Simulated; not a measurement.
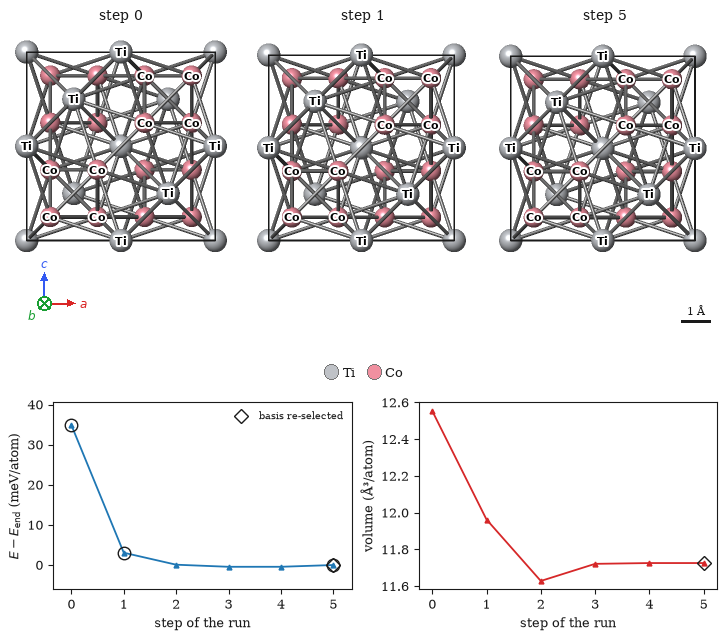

Frames of a relaxation of solid TiCo$_{2}$ (set up in Fd-3m), marked on the history of the run. Style: ball-and-stick. Shown: the conventional cell (4 times the calculation's cell), along the b axis. Lengths and directions refer to the drawn axes.

Case: relaxed functional: PBEsol.

These are results of an electronic-structure code, DFT PBEsol, scalar-relativistic, plane waves, PAW, not measurements.

The input:
```yaml
crystal:
  lattice:
    - [0.0, 3.352, 3.352]
    - [3.352, 0.0, 3.352]
    - [3.352, 3.352, 0.0]
  atoms:
    - { symbol: Ti, position: [0.5, 0.5, 0.5], spin: -0.31 }
    - { symbol: Ti, position: [0.75, 0.75, 0.75], spin: -0.31 }
    - { symbol: Co, position: [0.125, 0.125, 0.125], spin: 0.82 }
    - { symbol: Co, position: [0.625, 0.125, 0.125], spin: 0.82 }
    - { symbol: Co, position: [0.125, 0.125, 0.625], spin: 0.82 }
    - { symbol: Co, position: [0.125, 0.625, 0.125], spin: 0.82 }
basis:
  ecutwfc: 420
kpoints:
  mp_grid: { grid: [10, 10, 10] }
hamiltonian:
  xc: pbesol
scf:
  occupations: { method: gaussian, width: 0.1 }
output:
  forces: true
  stress: true
  eigenvalues: true
  populations: true
magnetization:
  spin_polarized: true
relax:
  adjacent_minimum: "off"
  f_tol: 0.01
  max_steps: 60
  cell: { stress_tol: 0.05 }
```

Run as
```bash
dft run input.yaml --threads 1 --pin off --max-ram 2560MiB --backend cpu --events-out ev --progress --plain --runs-dir out
```

> What happens along the run?

No atom moves by more than 0.005 Å relative to the cell. The drawn cell changes as follows: a = b = c 6.704 → 6.553 Å (−2.2 %); the volume changes by −6.6 %. Some distances before and after: Ti1–Ti2 2.903 → 2.838 Å, Ti1–Co3 2.779 → 2.717 Å, Co3–Co4 2.370 → 2.317 Å. The space group stays Fd-3m (No. 227). After 4 accepted moves (5 points after the start) the energy has fallen by 34.9 meV per atom. All forces vanish by symmetry, so only the cell relaxes. The pressure goes from −11.67 to −0.04 GPa. At 1 point the geometry stayed and the basis and grid were re-selected for the new cell (energy shift of 0.4 meV per atom at most each time). The program noted that the starting moments weren't kept. The run took 3.7 min on 1 thread of Oxide Virtual Turin-like Processor (Zen 5), on a shared host, peak memory 0.67 GiB. Energy changes below include the shifts from bases selected anew. From step 0 to 1: volume −4.7 %, energy −31.8 meV per atom. From step 1 to 5: volume −2.0 %, energy −3.1 meV per atom.
